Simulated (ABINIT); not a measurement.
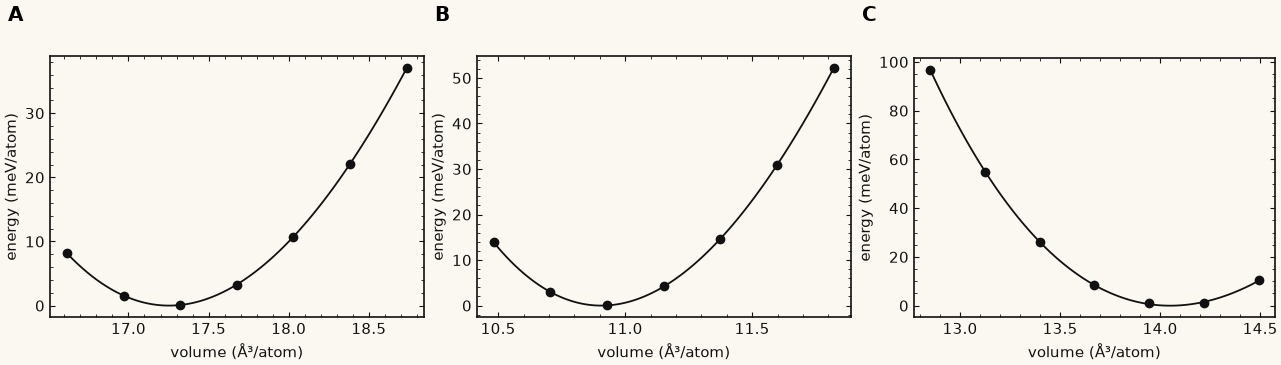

Each panel shows the energy against volume for one of these solids: HfO₂, Fm-3m (No. 225); Rh, Fm-3m (No. 225); Ti, Im-3m (No. 229).

Calculation (ABINIT 10.8.3): plane-wave DFT, no spin polarisation; energies at scaled volumes of the given cell, shape and fractions fixed, counted from the fit's minimum, third-order Birch-Murnaghan fit. Level: PBE.

### Match the panels to the solids.

A is Ti (energy from 0.09 meV/atom to 37.05 meV/atom, V0 17.25 Å³/atom, B0 105 GPa); B is HfO₂ (energy from 0.03 meV/atom to 52.19 meV/atom, V0 10.91 Å³/atom, B0 252 GPa); C is Rh (energy from 0.92 meV/atom to 96.79 meV/atom, V0 14.05 Å³/atom, B0 251 GPa).

For HfO₂, limits of the calculation: pressures at fixed basis lie under the slope of the energies.

For Rh, limits of the calculation: pressures at fixed basis lie under the slope of the energies.

For Ti, limits of the calculation: pressures at fixed basis lie under the slope of the energies.

Timing: 3 timed runs behind this (PBE equation of state) needed 52 s to 2.2 min of wall time each, on one thread of Arm Neoverse V1 or Arm Neoverse V2. Launch command: `abinit run.abi > log 2>&1`. The hosts were shared, so the times are rough.
